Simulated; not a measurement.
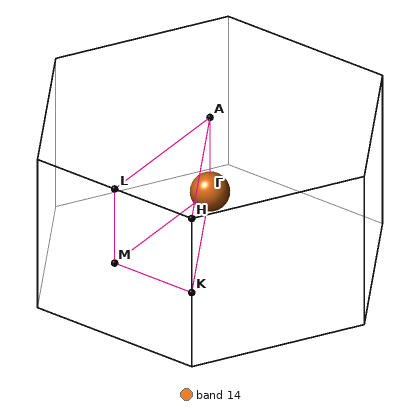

Constant-energy surfaces of AlGaN2 (P3m1), 0.30 eV above the conduction-band minimum (one colour a band).

Method: DFT PBEsol, scalar-relativistic, plane waves, PAW; levels and slopes on a dense k mesh at the converged density. No spin polarisation. k mesh for the levels: 24×24×14. Cell and positions as given, without relaxation. The cell comes from a database of computed structures, not from a measurement.

Masses come from a second pass at points close to the extrema; at the energies drawn a band may no longer be parabolic.

Where are the valleys, how many are there, and what are their masses?

Answer. Band 14 forms the conduction edge. Within this energy: one minimum at Γ, mass 0.23 mₑ in all directions.

And the gap?

Answer. The gap is direct, 2.82 eV at this level of theory, which underestimates gaps and can reorder valleys that lie close.

Where one band's surface lies inside another's, the outer one hides all or part of it.

Spin-orbit coupling, left out here, can split bands that meet at an edge and change their masses.

The run behind this (4 atoms in its input) took 1.9 min (wall time) on one thread of Arm Neoverse N1, with a peak memory of 0.55 GiB. The command was `dft run input.yaml --threads 1 --pin off --max-ram 3072MiB --backend cpu --events-out ev --progress --plain --runs-dir out`. The host was shared, so the time is rough. The program was a development build.
